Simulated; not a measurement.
```cif
data_structure
_symmetry_space_group_name_H-M 'P 1'
_symmetry_Int_Tables_number 1
_cell_length_a 7.5981
_cell_length_b 7.5981
_cell_length_c 7.5981
_cell_angle_alpha 86.157
_cell_angle_beta 86.157
_cell_angle_gamma 86.157
_cell_volume 435.81
loop_
_atom_site_label
_atom_site_type_symbol
_atom_site_fract_x
_atom_site_fract_y
_atom_site_fract_z
_atom_site_occupancy
Li1 Li 0.21713 0.71429 0.21494 1
Li2 Li 0.72404 0.22404 0.22404 1
Li3 Li 0.21429 0.21494 0.71713 1
Li4 Li 0.71494 0.71713 0.71429 1
Li5 Li 0.72125 0.21941 0.71429 1
Li6 Li 0.71941 0.71429 0.22125 1
Li7 Li 0.21429 0.22125 0.21941 1
Nb1 Nb 0.50318 0.99976 0.50032 1
Nb2 Nb 0.99959 0.49959 0.49959 1
Nb3 Nb 0.49976 0.50032 0.00318 1
Nb4 Nb 0.00032 0.00318 0.99976 1
Nb5 Nb 0.00135 0.50528 0.99379 1
Nb6 Nb 0.50045 0.00045 0.00045 1
Nb7 Nb 0.00528 0.99379 0.50135 1
Nb8 Nb 0.49379 0.50135 0.50528 1
O1 O 0.08146 0.45804 0.26637 1
O2 O 0.58572 0.96105 0.26477 1
O3 O 0.07761 0.97546 0.76494 1
O4 O 0.58116 0.46010 0.76725 1
O5 O 0.96010 0.76725 0.08116 1
O6 O 0.46105 0.26477 0.08572 1
O7 O 0.95804 0.26637 0.58146 1
O8 O 0.47546 0.76494 0.57761 1
O9 O 0.26494 0.57761 0.97546 1
O10 O 0.76477 0.08572 0.96105 1
O11 O 0.26725 0.08116 0.46010 1
O12 O 0.76637 0.58146 0.45804 1
O13 O 0.08439 0.26826 0.96027 1
O14 O 0.58378 0.76610 0.96053 1
O15 O 0.08140 0.76452 0.44949 1
O16 O 0.58585 0.26693 0.46256 1
O17 O 0.94949 0.58140 0.76452 1
O18 O 0.46053 0.08378 0.76610 1
O19 O 0.96256 0.08585 0.26693 1
O20 O 0.46027 0.58439 0.26826 1
O21 O 0.76693 0.46256 0.08585 1
O22 O 0.26610 0.96053 0.08378 1
O23 O 0.76826 0.96027 0.58439 1
O24 O 0.26452 0.44949 0.58140 1
```

These are results of DFT PBE, scalar-relativistic, plane waves, PAW, not measurements.

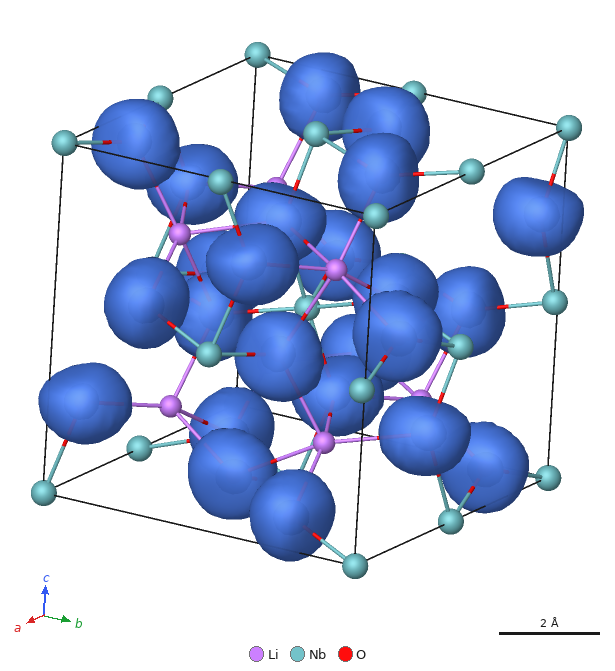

Li7Nb8O24 (cell charge −1, with a compensating background) (cell with a defect). Isosurface of the electron localisation function at 0.7 (blue), seen at an oblique angle. Only the valence region is drawn (cores and ρ < 0.01 e/Å³ removed). Sticks mark near contacts.

Core electrons are frozen (PAW), and the valence fields are smoothed inside the atomic spheres.

### Describe the localisation domains.

The ELF exceeds this value in 24 regions wrapped around O (the valence shell of each), counted in one cell of 39 atoms. Any copies at cell faces, edges or corners count once. Along the contacts the grid gives the following. Nb–O (1.86 Å): the ELF peaks at about 0.80 in the valence shell of O, 0.5 Å from its nucleus, and drops to about 0.30 between the two atoms: no shared electron pair shows on this line. Li–O (2.04 Å): the ELF peaks at about 0.85 in the valence shell of O, 0.6 Å from its nucleus, and falls to about 0 next to Li: an ionic contact with no shared pair.

### Does the calculation give a band gap?

It is gapped, with a Kohn–Sham gap of 3.5 eV at the computed k-points, an upper bound to the gap of this method.

Timing: the PBE relaxation behind this (39 atoms in its input) took 98 s of wall time on 4 threads of AMD EPYC (Zen 3), with a peak memory of 1.1 GiB. The command was `dft run input.yaml --threads 4 --pin off --max-ram 10240MiB --backend cpu --events-out ev --progress --plain --runs-dir out`. The host was shared with other jobs. The program was a development build.
